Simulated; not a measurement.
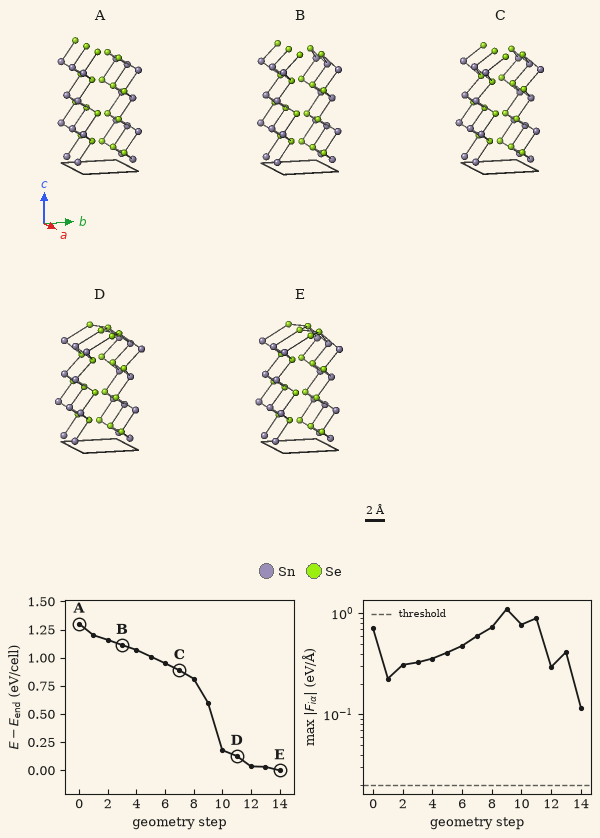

Frames of a relaxation of a slab of composition SnSe2 (cut from the P-3m1 phase), marked on the history of the run. A ball-and-stick model of the 2 × 1 repeat of the cell, outlined in the plane, without the vacuum, seen slightly off an axis.

Case: (1 0 0) slab, atoms relaxed. The slab is the (1 0 0) face of SnSe2.

All numbers below come from DFT PBEsol, scalar-relativistic, plane waves, PAW. (plane-wave cutoff 420 eV; k-point mesh 9 × 6 × 1; occupations gaussian; smearing width 0.05 eV; no spin polarisation; dipole correction; atoms relaxed in a fixed cell; force threshold 0.02 eV/Å; at most 60 steps)

Q: Describe the path.

A: The run was cut off at its time limit before the relaxation converged, so the last structure is only a point on the way. The energy falls by 1.302 eV per cell of the calculation in 14 geometry steps. The largest force component goes from 0.71 to 0.12 eV/Å. The atom that moves furthest relative to the structure's centre is a Se atom (1.59 Å at 68° to the normal (−c side)). By element the largest moves are Se 1.59 Å, Sn 0.26 Å. The cell doesn't change. Among the contacts that change: Se–Se 3.702 → 2.455 Å, Se–Sn 2.716 → 3.369 Å, Se–Sn 2.716 → 3.036 Å, Se–Sn 2.716 → 2.751 Å. Among the angles between lasting bonds that change: Se–Sn–Se 89.3° → 78.0°, Sn–Se–Sn 89.3° → 78.0°, Se–Sn–Se 180.0° → 172.0°. From step 0 to 3: a Se atom moves most (0.50 Å), energy −0.189 eV per cell of the calculation. From step 3 to 7: a Se atom moves most (0.69 Å), energy −0.225 eV per cell of the calculation. From step 7 to 11: a Se atom moves most (0.72 Å), energy −0.761 eV per cell of the calculation. From step 11 to 14: a Sn atom moves most (0.23 Å), energy −0.128 eV per cell of the calculation.

Run time: the PBEsol relaxation behind this (12 atoms in its input) was stopped at its time limit after 1.8 h of wall time on one thread of Arm Neoverse N1, with a peak memory of 1.4 GiB. Command: `dft run input.yaml --threads 1 --pin off --max-ram 2560MiB --backend cpu --events-out ev --progress --plain --runs-dir out`. The host was shared with other jobs. The program was a development build.
